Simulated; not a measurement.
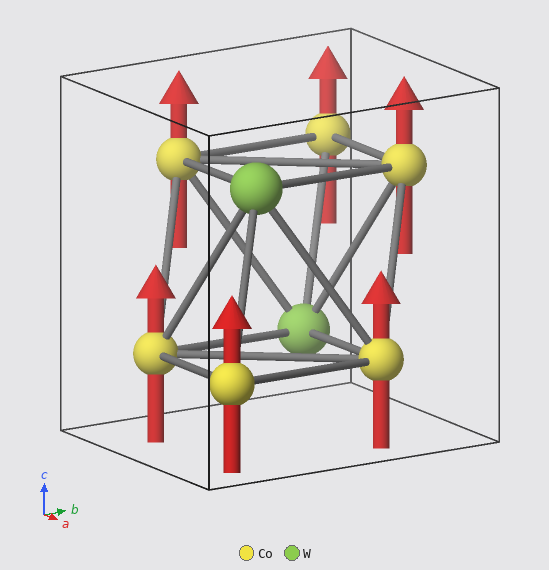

We look at a ball-and-stick model of the crystal slightly off an axis. The box is the simulation cell; atoms on or close to its faces, edges and corners are drawn wherever they repeat. Arrows are the site magnetic moments above 0.25 μB; longer means larger, and red and blue are up and down (without spin-orbit coupling the axis itself is arbitrary).

This is the state reached for Co3W. Level of theory and settings: DFT PBEsol, scalar-relativistic, plane waves, PAW, plane waves up to 420 eV, Brillouin-zone sampling on a 12×12×10 mesh, Gaussian smearing of 0.1 eV, collinear spins.

> What is the magnetic arrangement?

Parallel main moments (within this cell). Site moments: 6 Co +0.4 μB. The net spin moment of the whole cell is 1.7 μB, including what lies between the atoms and on sites without an arrow.

The cell started as a structure as deposited in the Crystallography Open Database. Earlier steps of the study, as a rule a relaxation of our own, may have changed the cell and positions, so they can lie some per cent off the listed ones. A calculation with the program used it as input.

At this level of theory the run's own cell isn't at rest (stretched, at -10 GPa), so its distances can differ from those at equilibrium, the more so the softer the solid, and its magnetic state may change on relaxation.

Run time: the PBEsol single point behind this (8 atoms in its input) took 9.5 min on one thread of Arm Neoverse V1, with a peak memory of 1.4 GiB. Command: `dft run input.yaml --threads 1 --pin off --max-ram 2560MiB --backend cpu --events-out ev --progress --plain --runs-dir out`. The host was shared, so the time is rough. The program was a development build.
